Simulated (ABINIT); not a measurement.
# Sb (I4/mmm) in ABINIT: convergence with pawecutdg

Aim: find how far pawecutdg must go before the results for Sb settle, at BLYP. This setting moves, with any that are tied to it; all else stays.

All numbers are computed with ABINIT 10.8.3 (patched build); they aren't measurements. Logs are shortened: lines on timing, memory, paths and dates and some standing lists are left out, and cuts for length are marked. The log counts tension as positive stress, the text compression.

## 1. The structure

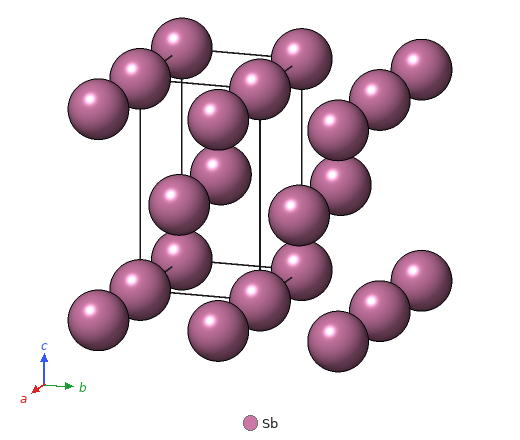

The structure, seen slightly off an axis (antimony pink).

This isn't the form of Sb at room conditions, which is rhombohedral.

## 2. With pawecutdg 16.5

Contents of run.abi:

```
pp_dirpath "./"
pseudos "Sb.GGA_PBE-JTH.xml"

acell 3*1.0
rprim
    -2.9792291705     2.9792291705     5.1248209020
     2.9792291705    -2.9792291705     5.1248209020
     2.9792291705     2.9792291705    -5.1248209020
ntypat 1
znucl 51
natom 1
typat 1
xred
     0.0000000000     0.0000000000     0.0000000000

ecut 435.382180 eV
pawecutdg 16.5
pawxcdev 0

kptopt 1
ngkpt 12 12 12
nshiftk 1
shiftk 0.0 0.0 0.0

ixc -106131

nband 12
occopt 3
tsmear 0.00367493

nstep 100
tolvrs 1.0e-9

iomode 3
prtwf 0
prtden 0
prteig 0
prtebands 0
```

Potentials or basis: JTH PAW PBE v2.0.

Command:

```console
abinit run.abi > log 2>&1
```

It took 14 s on 1 thread of AMD EPYC 9R45 (Zen 5), shared host; peak memory 0.13 GiB.

It converged, with:

| Item | Value |
| --- | --- |
| Free energy | -2244.6315 eV |
| Pressure | 7.4 GPa |
| Band gap on the k mesh | none (metal or under the smearing width) |
| Valence electrons inside the program's atomic spheres | Sb 12.43 (radii [1.2705] Å) |

## 3. With pawecutdg 19.2

run.abi: that of step 2 with these lines changed.

```diff
@@ -16,3 +16,3 @@
 ecut 435.382180 eV
-pawecutdg 16.5
+pawecutdg 19.2
 pawxcdev 0
```

Potentials or basis: JTH PAW PBE v2.0.

Command:

```console
abinit run.abi > log 2>&1
```

Wall time 14 s (1 thread of AMD EPYC 9R45 (Zen 5), shared host); peak memory 0.13 GiB.

Results (log left out):

```yaml
Free_energy: -2244.6316 eV
Pressure: 7.4 GPa
Band_gap_on_the_k_mesh: none (metal or under the smearing width)
Valence_electrons_inside_the_program's_atomic_spheres: Sb 12.40 (radii [1.2705] Å)
```

## 4. With pawecutdg 24

run.abi: that of step 3 with these lines changed.

```diff
@@ -16,3 +16,3 @@
 ecut 435.382180 eV
-pawecutdg 19.2
+pawecutdg 24.0
 pawxcdev 0
```

Command:

```console
abinit run.abi > log 2>&1
```

It took 14 s on 1 thread of AMD EPYC 9R45 (Zen 5), shared host; peak memory 0.13 GiB.

Results (log left out):

```
Free energy                                           : -2244.6316 eV
Pressure                                              : 7.4 GPa
Band gap on the k mesh                                : none (metal or under the smearing width)
Valence electrons inside the program's atomic spheres : Sb 12.40 (radii [1.2705] Å)
```

## 5. With pawecutdg 28.8

run.abi: that of step 4 with these lines changed.

```diff
@@ -16,3 +16,3 @@
 ecut 435.382180 eV
-pawecutdg 24.0
+pawecutdg 28.8
 pawxcdev 0
```

Command:

```console
abinit run.abi > log 2>&1
```

Run time: 14 s. Hardware: 1 thread of AMD EPYC 9R45 (Zen 5), shared host; peak memory 0.13 GiB.

It converged, with:

* Free energy: -2244.6316 eV
* Pressure: 7.4 GPa
* Band gap on the k mesh: none (metal or under the smearing width)
* Valence electrons inside the program's atomic spheres: Sb 12.42 (radii [1.2705] Å)

## 6. With pawecutdg 35.2

run.abi: that of step 5 with these lines changed.

```diff
@@ -16,3 +16,3 @@
 ecut 435.382180 eV
-pawecutdg 28.8
+pawecutdg 35.2
 pawxcdev 0
```

Potentials or basis: JTH PAW PBE v2.0.

Command:

```console
abinit run.abi > log 2>&1
```

It took 14 s on 1 thread of AMD EPYC 9R45 (Zen 5), shared host; peak memory 0.13 GiB.

It converged, with:

```yaml
Free_energy: -2244.6316 eV
Pressure: 7.4 GPa
Band_gap_on_the_k_mesh: none (metal or under the smearing width)
Valence_electrons_inside_the_program's_atomic_spheres: Sb 12.42 (radii [1.2705] Å)
```

## 7. With pawecutdg 43.2

run.abi: that of step 6 with these lines changed.

```diff
@@ -16,3 +16,3 @@
 ecut 435.382180 eV
-pawecutdg 35.2
+pawecutdg 43.2
 pawxcdev 0
```

Command:

```console
abinit run.abi > log 2>&1
```

It took 14 s on 1 thread of AMD EPYC 9R45 (Zen 5), shared host; peak memory 0.14 GiB.

It converged, with:

```yaml
Free_energy: -2244.6316 eV
Pressure: 7.4 GPa
Band_gap_on_the_k_mesh: none (metal or under the smearing width)
Valence_electrons_inside_the_program's_atomic_spheres: Sb 12.44 (radii [1.2705] Å)
```

## 8. With pawecutdg 52.8

run.abi: that of step 7 with these lines changed.

```diff
@@ -16,3 +16,3 @@
 ecut 435.382180 eV
-pawecutdg 43.2
+pawecutdg 52.8
 pawxcdev 0
```

Potentials or basis: JTH PAW PBE v2.0.

Command:

```console
abinit run.abi > log 2>&1
```

run.abo:

```text
.Version 10.8.3 of ABINIT
 Symmetries : space group I4/m m m (#139); Bravais tI (body-center tetrag.)
================================================================================
 Values of the parameters that define the memory need of the present run
     intxc =       0    ionmov =       0      iscf =      17    lmnmax =      18
     lnmax =       6     mgfft =      24  mpssoang =       3    mqgrid =    3001
     natom =       1  nloc_mem =       2    nspden =       1   nspinor =       1
    nsppol =       1      nsym =      16    n1xccc =       1    ntypat =       1
    occopt =       3   xclevel =       2
       mpw =         572          nfft =       13824          nkpt =         163
 PAW method is used; the additional fine FFT grid is defined by:
   mgfftf=        45    nfftf =     91125
================================================================================
================================================================================

--------------------------------------------------------------------------------
------------- Echo of variables that govern the present computation ------------
--------------------------------------------------------------------------------
 -outvars: echo values of preprocessed input variables --------
            acell      1.0000000000E+00  1.0000000000E+00  1.0000000000E+00 Bohr
              amu      1.21753000E+02
             ecut      1.60000000E+01 Hartree
                       outvar_i_n : Printing only first  50 k-points.
              ixc     -106131
                       outvar_i_n : Printing only first  50 k-points.
         kptrlatt       12    0    0      0   12    0      0    0   12
          kptrlen      7.15015001E+01
            natom           1
            nband          12
            ngfft          24      24      24
          ngfftdg          45      45      45
             nkpt         163
            nstep         100
             nsym          16
           ntypat           1
                       prtocc : prtvol=0, do not print more k-points.
           occopt           3
        pawecutdg      5.28000000E+01 Hartree
         pawxcdev           0
           prtden           0
        prtebands           0
           prteig           0
            prtwf           0
            rprim     -2.9792291705E+00  2.9792291705E+00  5.1248209020E+00
                       2.9792291705E+00 -2.9792291705E+00  5.1248209020E+00
                       2.9792291705E+00  2.9792291705E+00 -5.1248209020E+00
          spgroup         139
           tolvrs      1.00000000E-09
           tsmear      3.67493000E-03 Hartree
            typat      1
           useylm           1
                       outvars : Printing only first  50 k-points.
            znucl       51.00000

================================================================================

 chkinp: Checking input parameters for consistency.

================================================================================
== DATASET  1 ==================================================================

--- !DatasetInfo
[... 87 lines left out ...]
...

 Integrated electronic density in atomic spheres:
 ------------------------------------------------
 Atom  Sphere_radius  Integrated_density
    1        2.40089         12.42330809

================================================================================

 ----iterations are completed or convergence reached----

 Mean square residual over all n,k,spin=   38.821E-08; max=  15.347E-05
 reduced coordinates (array xred) for    1 atoms
       0.000000000000      0.000000000000      0.000000000000
 rms dE/dt=  0.0000E+00; max dE/dt=  0.0000E+00; dE/dt below (all hartree)
    1       0.000000000000      0.000000000000      0.000000000000

 cartesian coordinates (angstrom) at end:
    1      0.00000000000000     0.00000000000000     0.00000000000000

 cartesian forces (hartree/bohr) at end:
    1     -0.00000000000000    -0.00000000000000    -0.00000000000000
 frms,max,avg= 0.0000000E+00 0.0000000E+00   0.000E+00  0.000E+00  0.000E+00 h/b

 cartesian forces (eV/Angstrom) at end:
    1     -0.00000000000000    -0.00000000000000    -0.00000000000000
 frms,max,avg= 0.0000000E+00 0.0000000E+00   0.000E+00  0.000E+00  0.000E+00 e/A
 length scales=  1.000000000000  1.000000000000  1.000000000000 bohr
              =  0.529177210544  0.529177210544  0.529177210544 angstroms
 Fermi (or HOMO) energy (hartree) =   0.31436   Average Vxc (hartree)=  -0.33862
 Eigenvalues (hartree) for nkpt= 163  k points:
 kpt#   1, nband= 12, wtk=  0.00058, kpt=  0.0000  0.0000  0.0000 (reduced coord)
  -0.76461   -0.76335   -0.76195   -0.76195   -0.75971   -0.16245    0.47577    0.50685
   0.50685    0.68225    0.72080    0.72876
      occupation numbers for kpt#   1
   2.00000    2.00000    2.00000    2.00000    2.00000    2.00000    0.00000    0.00000
   0.00000    0.00000    0.00000    0.00000
 prteigrs : prtvol=0 or 1, do not print more k-points.

--- !EnergyTerms
iteration_state     : {dtset: 1, }
comment             : Components of total free energy in Hartree
kinetic             :  4.18381878303703E+00
hartree             :  2.15693986770597E+01
xc                  : -2.30116431739859E+00
Ewald energy        : -5.72585608544723E+01
psp_core            :  2.10920232419463E+00
local_psp           : -6.66756444816640E+01
PAW spherical_terms :  1.58850706192437E+01
internal            : -8.24878792499998E+01
'-kT*entropy'       : -8.18151500344436E-04
total_energy        : -8.24886974015002E+01
total_energy_eV     : -2.24463180592007E+03
...

--- !EnergyTermsDC
iteration_state     : {dtset: 1, }
comment             : '"Double-counting" decomposition of free energy'
band_energy         : -7.03033564586292E+00
Ewald energy        : -5.72585608544723E+01
psp_core            :  2.10920232419463E+00
xc_dc               : -2.12505626434096E+01
PAW spherical_terms :  9.42386950442116E-01
internal            : -8.24878698691081E+01
'-kT*entropy'       : -8.18151500344436E-04
total_energy_dc     : -8.24886880206084E+01
total_energy_dc_eV  : -2.24463155065300E+03
...

--- !EnergyTermsWithPAWCore
iteration_state     : {dtset: 1, }
comment             : 'Components of total free energy, including PAW core contributions'
Total energy        : -6.48219299060007E+03
Total energy DC     : -6.48219298121918E+03
Total energy (eV)   : -1.76389457188209E+05
Total energy DC (eV): -1.76389456932942E+05
...

 Cartesian components of stress tensor (hartree/bohr^3)
  sigma(1 1)= -2.49339717E-04  sigma(3 2)=  0.00000000E+00
  sigma(2 2)= -2.49339717E-04  sigma(3 1)=  0.00000000E+00
  sigma(3 3)= -2.53565322E-04  sigma(2 1)=  0.00000000E+00

-Cartesian components of stress tensor (GPa)         [Pressure=  7.3773E+00 GPa]
- sigma(1 1)= -7.33582775E+00  sigma(3 2)=  0.00000000E+00
- sigma(2 2)= -7.33582775E+00  sigma(3 1)=  0.00000000E+00
- sigma(3 3)= -7.46014933E+00  sigma(2 1)=  0.00000000E+00

== END DATASET(S) ==============================================================
================================================================================

 -outvars: echo values of variables after computation  --------
            acell      1.0000000000E+00  1.0000000000E+00  1.0000000000E+00 Bohr
           etotal     -8.2488688021E+01
            fcart     -0.0000000000E+00 -0.0000000000E+00 -0.0000000000E+00
            rprim     -2.9792291705E+00  2.9792291705E+00  5.1248209020E+00
                       2.9792291705E+00 -2.9792291705E+00  5.1248209020E+00
                       2.9792291705E+00  2.9792291705E+00 -5.1248209020E+00
           strten     -2.4933971719E-04 -2.4933971719E-04 -2.5356532199E-04
                       0.0000000000E+00  0.0000000000E+00  0.0000000000E+00
 Calculation completed.
```

It took 14 s on 1 thread of AMD EPYC 9R45 (Zen 5), shared host; peak memory 0.14 GiB.

Results:

| Item | Value |
| --- | --- |
| Free energy | -2244.6316 eV |
| Pressure | 7.4 GPa |
| Band gap on the k mesh | none (metal or under the smearing width) |
| Valence electrons inside the program's atomic spheres | Sb 12.42 (radii [1.2705] Å) |

## 9. Summary

```csv
pawecutdg,"energy less the tightest run, at zero smearing (meV/atom)",SCF cycles,CPU time (s),peak memory (GiB)
16.5,0.01,10,14,0.13
19.2,-0.04,10,14,0.13
24,-0.04,10,14,0.13
28.8,-0.03,10,14,0.13
35.2,-0.01,10,14,0.13
43.2,0.00,10,14,0.14
52.8,0.00,10,14,0.14
```

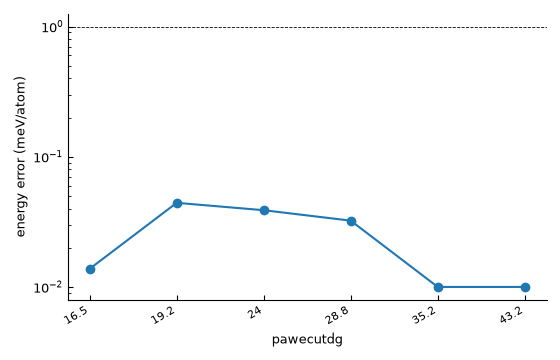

Size of the energy error against the tightest run, which is left out; errors under 0.01 meV/atom are drawn at 0.01, and the dashed line marks 1 meV/atom.

Against the tightest run, the energy stays within 1 meV/atom from 16.5 on. The tightest run that finished is the yardstick and may itself not be fully converged.

Caveats: the PAW data sets were made with another functional, which shifts forces and pressure a little.
